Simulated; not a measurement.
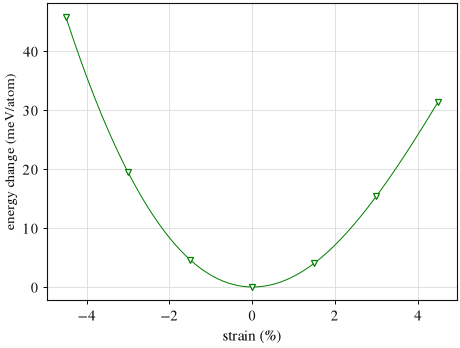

The figure shows the energy change against strain for BaSi₂, space group P-3m1 (No. 164).

Structure:
```
CELL_PARAMETERS angstrom
4.07044 0.00000 0.00000
-2.03522 3.52511 0.00000
0.00000 0.00000 5.33658
ATOMIC_POSITIONS crystal
Ba 0.00000 0.00000 0.00000
Si 0.33333 0.66667 0.43632
Si 0.66667 0.33333 0.56368
```

Method: energy, stress and cell of a relaxed crystal along a series of strains, atoms and what the cell freedom names relaxed within the symmetry; stress is positive in compression; plane waves with PAW datasets, Γ-centred k mesh; energies extrapolated to zero smearing. Level: PBE, no spin polarisation.

wave cutoff 420 eV; k mesh 12×12×8; occupations Gaussian; smearing width 0.1 eV; strain kind biaxial in the ab plane; cell freedom length and tilt of c free.

From this curve and the settings, what does the calculation give for the volume change, c/a and stress xx at the same points?

The volume change goes from −5.65 % at strain −4.5 % to 3.52 % at 4.5 %, not monotonically, with a high of 3.65 % at 3.0 %. The c/a falls from 1.4203 at strain −4.5 % to 1.1893 at 4.5 %. The stress xx goes from 6.85 GPa at strain −4.5 % to −2.91 GPa at 4.5 %, not monotonically, with a low of −3.02 GPa at 3.0 %, and changes sign near 0.0 %.

```
strain (%)  volume change (%)     c/a  stress xx (GPa)
      -4.5              -5.65  1.4203             6.85
      -3.0              -3.78  1.3823             4.30
      -1.5              -1.91  1.3456             2.01
       0.0               0.00  1.3111             0.00
       1.5               1.82  1.2766            -1.59
       3.0               3.65  1.2436            -3.02
       4.5               3.52  1.1893            -2.91
```

Note: stress is not monotonic along the series.

Wall times with 3 atoms in the input: PBE single point, 8.6 s; PBE cell relaxation (6 runs), 37 to 90 s each. They ran on one thread (processor not recorded). This isn't a like-for-like benchmark. The program was a development build.
